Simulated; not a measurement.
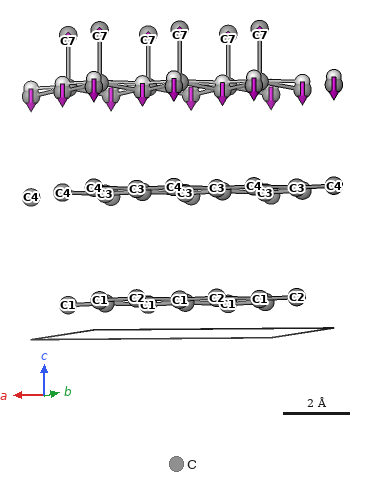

This is a constrained relaxation of a slab of composition C (cut from the R-3m phase). The starting structure is drawn faded, the final one solid; purple arrows show the displacements, magnified 3 times.

A ball-and-stick model of the 3 × 2 repeat of the cell, outlined in the plane, without the vacuum, seen from a free direction.

Case: C put at a top C site. The slab is the (0 0 1) face of C with C on it. 2 atoms are held fixed.

The calculation used DFT PBE+D3(BJ), scalar-relativistic, plane waves, PAW.

Input
```yaml
crystal:
  lattice:
    - [2.4650495083, 0.0, 0.0]
    - [-1.2325247542, 2.1347954958, 0.0]
    - [0.0, 0.0, 25.6987123419]
  atoms:
    - { symbol: C, position: [0.6666666667, 0.3333333333, 0.3307558716] }
    - { symbol: C, position: [0.3333333333, 0.6666666667, 0.3308185209] }
    - { symbol: C, position: [0.3333333333, 0.6666666667, 0.4610562199] }
    - { symbol: C, position: [0.0, 0.0, 0.4611188691] }
    - { symbol: C, position: [0.0, 0.0, 0.5913565682] }
    - { symbol: C, position: [0.6666666667, 0.3333333333, 0.5914192174] }
    - { symbol: C, position: [0.6666666667, 0.3333333333, 0.6505661497], spin: 2.0 }
basis:
  ecutwfc: 420
kpoints:
  mp_grid: { grid: [12, 12, 1] }
hamiltonian:
  xc: pbe
  dispersion: d3bj
scf:
  occupations: { method: gaussian, width: 0.05 }
output:
  forces: true
  eigenvalues: true
  populations: true
  write_density: true
  write_potential: true
  elf: true
  volumetric_format: npy
magnetization:
  spin_polarized: true
relax:
  adjacent_minimum: "off"
  f_tol: 0.03
  max_steps: 70
  constraints: [{ sites: [0, 1] }]
efield:
  axis: 3
  dipole_correction: true
  ramp_width: 0.04
```

Launched with:
```bash
dft run input.yaml --threads 1 --pin off --max-ram 2560MiB --backend cpu --events-out ev --progress --plain --runs-dir out
```

### Describe the change and its energy.

After 5 geometry steps the energy has fallen by 0.403 eV per cell of the calculation. Largest force component: 3 eV/Å at the start, 0.0087 eV/Å at the end. The largest move is that of C5, 0.25 Å along the normal (−c). The cell stays as it was. Near-neighbour distances that change, for instance: C6–C7 1.520 → 1.612 Å, C5–C6 1.423 → 1.439 Å. Bond angles that change, for instance: C5–C6–C7 90.1° → 98.4°, C6–C5–C6 120.0° → 117.9°. The program noted that the starting moments weren't kept. The run took 4.5 min on 1 thread of Arm Neoverse N1, on a shared host, peak memory 0.41 GiB.

Limits of the set-up: the periodic images lie only 2.5 Å apart, so the values are limited by the cell's size.
